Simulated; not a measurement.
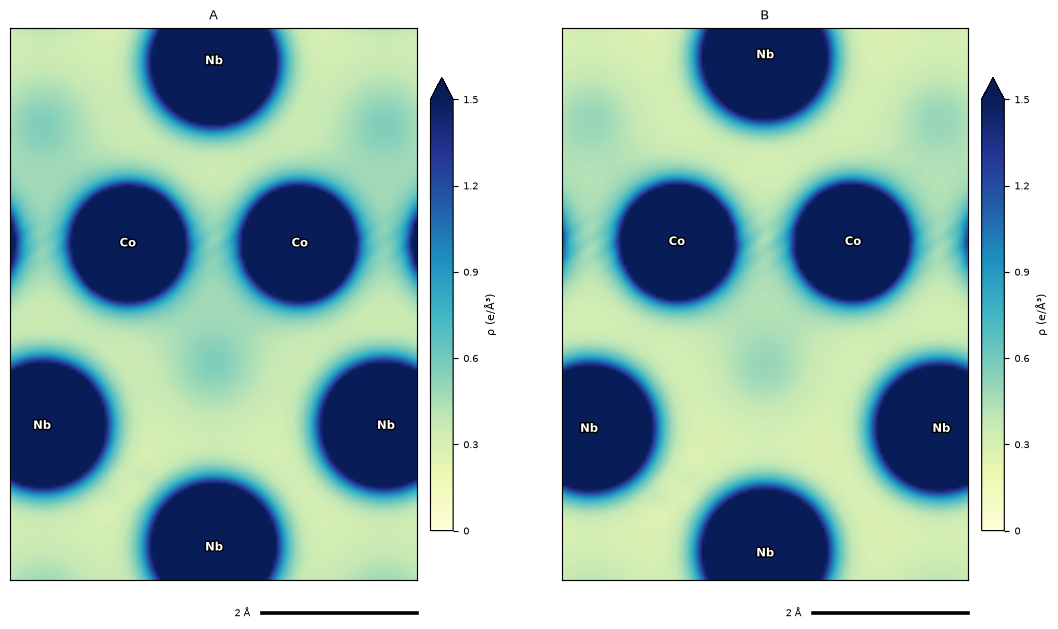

NbCo2. The valence pseudo-density of two cells that differ in size, on the (011̄) plane of each (indices in the axes of the calculation cell), at one length scale and on one colour scale: B has 11.1 Å³ an atom and A 10.4.

Space group Fd-3m; computed without spin polarisation.

Theory: DFT PBE, scalar-relativistic, plane waves, PAW.

The larger cell:

```
Nb Co
1.0
     0.00000    3.22093    3.22093
     3.22093    0.00000    3.22093
     3.22093    3.22093    0.00000
Nb Co
2 4
Direct
  0.50000 0.50000 0.50000
  0.75000 0.75000 0.75000
  0.12500 0.12500 0.12500
  0.62500 0.12500 0.12500
  0.12500 0.12500 0.62500
  0.12500 0.62500 0.12500
```

The smaller cell: a = 4.447 Å, b = 4.447 Å, c = 4.447 Å, α = 60.00°, β = 60.00°, γ = 60.00°.

### What changes from the larger cell to the smaller?

From the larger cell to the smaller, Nb–Nb goes from 2.79 to 2.72 Å, and the density at its midpoint from 0.29 to 0.32 e/Å³; Nb–Co goes from 2.67 to 2.61 Å, and the density at its midpoint from 0.34 to 0.38 e/Å³; Co–Co goes from 2.28 to 2.22 Å, and the density at its midpoint from 0.45 to 0.52 e/Å³; the pressure goes from 41 to 74 GPa.

Cost: of two timed runs behind this (PBE single point; inputs of 6 atoms), the shorter needed 6.1 s of wall time and the longer 7.2 s, on one thread of Intel Xeon Platinum 8581C (Emerald Rapids). Launch command: `dft run input.yaml --threads 1 --pin off --max-ram 2560MiB --backend cpu --events-out ev --progress --plain --runs-dir out`. The hosts were shared, and the program was a development build.
